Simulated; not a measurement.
MnO2

Input file:

```
crystal:
  lattice:
    - [1.5094582422, 0.8714861224, 4.8439403982]
    - [-1.5094582422, 0.8714861224, 4.8439403982]
    - [0.0, -1.7429722449, 4.8439403982]
  atoms:
    - { symbol: Mn, position: [0.0, 0.0, 0.0] }
    - { symbol: O, position: [0.26436449, 0.26436449, 0.26436449] }
    - { symbol: O, position: [0.73563551, 0.73563551, 0.73563551] }
basis:
  ecutwfc: 420
kpoints:
  mp_grid: { grid: [12, 12, 12] }
hamiltonian:
  xc: pbe
  hubbard: { sites: [{ species: Mn, l: d, u_eff: 3.9 }] }
scf:
  occupations: { method: gaussian, width: 0.02 }
output:
  forces: true
  stress: true
  eigenvalues: true
  write_density: true
  write_potential: true
  elf: true
  volumetric_format: npy
```

Command:

```sh
dft run input.yaml --threads 1 --pin off --max-ram 2560MiB --backend cpu --events-out ev --progress --plain --runs-dir out
```

Below, planes, directions and counts refer to the conventional cell (a = 3.02 Å, b = 3.02 Å, c = 14.53 Å, α = 90.00°, β = 90.00°, γ = 120.00°).

Space group R-3m; a cell that goes back to a database of computed crystals (as listed there, or changed since), not necessarily the ambient phase; not relaxed (largest force 1.9 eV/Å); computed pressure about −22 GPa in this cell; computed without spin polarisation; Hubbard U of 3.9 eV on Mn d only.

All numbers below come from an electronic-structure code, DFT PBE+U, scalar-relativistic, plane waves, PAW.

The density is the valence pseudo-density of a PAW calculation; it isn't the true density close to the nuclei.

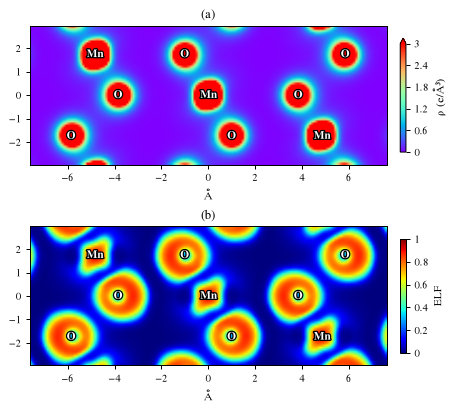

Figure 1. (a) valence electron density; (b) ELF on the (110) plane of the conventional cell.

Question: Interpret the plot.

Answer: Atoms in the plane: Mn and O. Mn–O (2.01 Å): ρ is about 0.6 e/Å³ halfway; the ELF peaks at about 0.85 in the valence shell of O, 0.7 Å from its nucleus, and is about 0.25 at the midpoint: no shared electron pair shows on this line. Between the atoms the lowest density in this plane is 0.005 e/Å³. The features right at Mn lie inside the PAW spheres, where the map follows smoothed inner orbitals and isn't to be read closely.

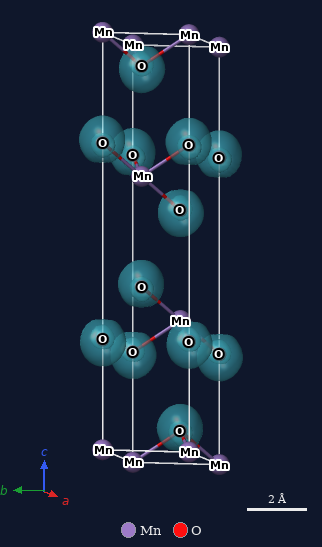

Figure 2. Isosurface of the electron localisation function at 0.75 (cyan), seen at an oblique angle. Core shells and regions of very low density are left out. Sticks mark near contacts.

Question: Where are the electrons localised?

Answer: The surface consists of six regions wrapped around O (the valence shell of each), counted in one cell of 9 atoms. Regions shared between cells count once.

Question: Does the calculation make it a metal, or give it a gap?

Answer: It has no gap at the Fermi level in this calculation; for some compounds with open d or f shells that is a failure of the functional, or of the magnetic order tried, and not a property.

The PBE+U single point behind this (3 atoms in its input) took 19 s of wall time on one thread of Arm Neoverse V1, with a peak memory of 0.43 GiB. The host was shared with other jobs. The program was a development build.
